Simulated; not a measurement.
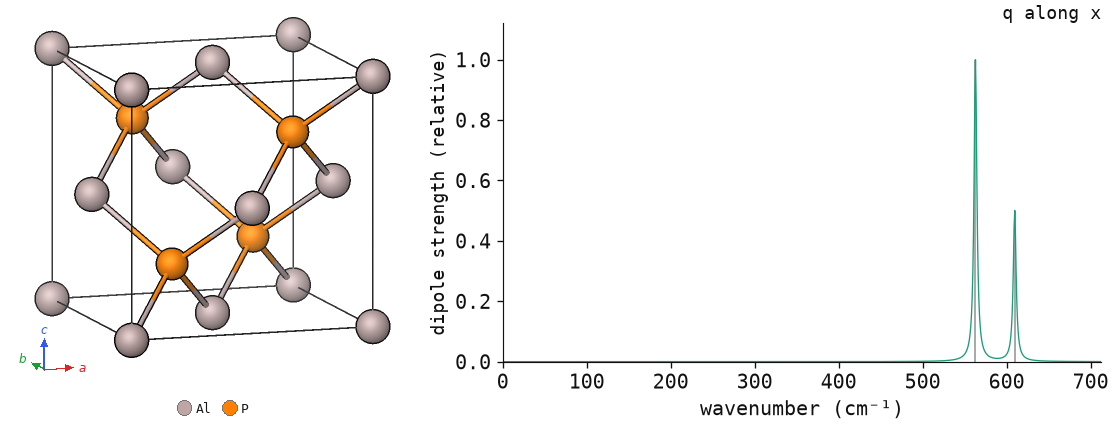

The figure shows the polar optical modes, transverse and longitudinal, approaching the zone centre along x for AlP, space group F-43m (No. 216). Lines are broadened by Lorentzians of 4.1 cm⁻¹ full width; the spectrum is scaled to its strongest line. The conventional cell is drawn beside the plot.

The given structure:
```xyz
2
Lattice="0.0000 2.5409 2.5409 2.5409 0.0000 2.5409 2.5409 2.5409 0.0000" Properties=species:S:1:pos:R:3 pbc="T T T"
Al    0.0000    0.0000    0.0000
P     3.8113    3.8113    3.8113
```

Method: optical phonons of an insulator on the approach to the zone centre along x, y and z with the field of polar modes, imaginary frequencies are negative; plane waves with PAW datasets. Level: PBEsol, no spin polarisation.

| setting | value |
| --- | --- |
| wave cutoff | 420 eV |
| k mesh | 10×10×10 |
| occupations | fixed |
| pressure | 30 GPa |

> Which of the stronger lines are transverse and which longitudinal?

The transverse (TO, twofold) lines lie at 562.9 and the longitudinal (LO) ones at 609.6 cm⁻¹, the same along x, y and z by the cubic symmetry.

Limits of the calculation: gap may have closed between mesh points.

The computed values:

```json
{"at": "x", "frequency (cm⁻¹)": "562.9", "degeneracy": "2", "dipole strength ((D/Å)²/amu)": "14.2"}
{"at": "x", "frequency (cm⁻¹)": "609.6", "degeneracy": "1", "dipole strength ((D/Å)²/amu)": "7.12"}
```

Run time: the PBEsol phonon run behind this needed 36 s of wall time on one thread of Arm Neoverse V1, with a peak memory of 0.45 GiB. The command was `dft run input.yaml --threads 1 --pin off --max-ram 3072MiB --backend cpu --events-out ev --progress --plain --runs-dir out`. The host was shared, so the time is rough. The program was a development build.
